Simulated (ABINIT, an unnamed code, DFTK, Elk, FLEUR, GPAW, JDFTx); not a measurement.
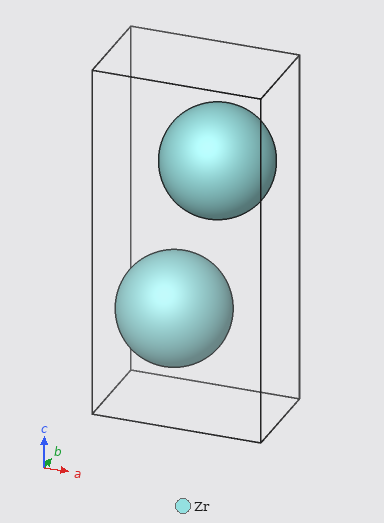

Zr, hexagonal close-packed (Mg type), space group P6₃/mmc (No. 194), a = 3.232 Å, b = 3.232 Å, c = 5.147 Å, α = 90.00°, β = 90.00°, γ = 120.00° (23.28 Å³/atom). Drawn in the spheres-only manner and seen slightly off an axis. Lines trace the edges of the conventional unit cell. The cell is a structure as deposited in the Crystallography Open Database.

The cell was scaled uniformly, at fixed shape and fractional positions, in eight programs or potential sets. Alike in all runs: functional PBE; k mesh 9 × 9 × 5 on the run's cell of 2 atoms; occupations fermi-dirac, width 0.05 eV; no spin polarisation; no spin-orbit coupling.

Energies from GPAW (PAW data 1.2.1):

```tsv
volume (Å³/atom)	E − E(lowest point) (meV/atom)
21.884	29.50
22.350	13.26
22.815	3.62
23.281	0.00
23.746	1.92
24.212	8.92
24.678	20.61
```

### What equilibrium volume and bulk modulus do these points give?

V0 = 23.35 Å³/atom, B0 = 94.4 GPa and B0′ = 3.3. V0 lies 0.3 % above the volume of the cell as given.

The same fit in all programs:

| program | V0 (Å³/atom) | B0 (GPa) | B0′ |
| --- | --- | --- | --- |
| GPAW (PAW data 1.2.1) | 23.35 | 94.4 | 3.3 |
| DFTK (PseudoDojo 0.4.1 standard) | 23.42 | 94.5 | 3.2 |
| FLEUR (all-electron) | 23.40 | 94.4 | 3.3 |
| ABINIT (JTH PAW PBE v2.0) | 23.40 | 94.3 | 3.3 |
| unnamed-code LAPW (all-electron) | 23.40 | 94.4 | 3.2 |
| JDFTx (PseudoDojo 0.5 standard) | 23.43 | 94.5 | 3.2 |
| Elk (all-electron) | ? | ? | ? |
| unnamed code (unnamed-code PAW soft_1) | 23.40 | 94.4 | 3.2 |

### What does Elk (all-electron) give?

V0 = 23.40 Å³/atom, B0 = 94.4 GPa and B0′ = 3.3. The other rows span 23.35 to 23.43 Å³/atom and 94.3 to 94.5 GPa.

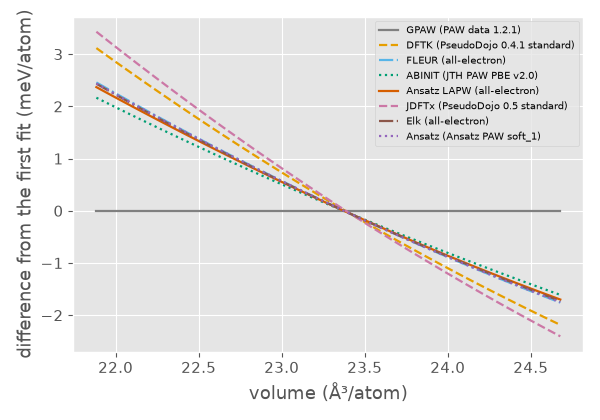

Each fitted curve, counted from its own minimum, less that of GPAW (PAW data 1.2.1). With one functional throughout, the spread comes from potentials, basis sets and numerical settings; B0′ is uncertain by a few tenths over so narrow a range.

Caveat: the cell was scaled at fixed shape and fractional positions, which overstates the stiffness of a crystal with free parameters, most of all of layers and chains.

Wall-clock times with 2 atoms in the input: PBE equation of state in the unnamed code (2 runs), 7 to 61 s each on one thread. Each time covers all that its run computed. The hosts were shared with other jobs. The unnamed code was a development build.
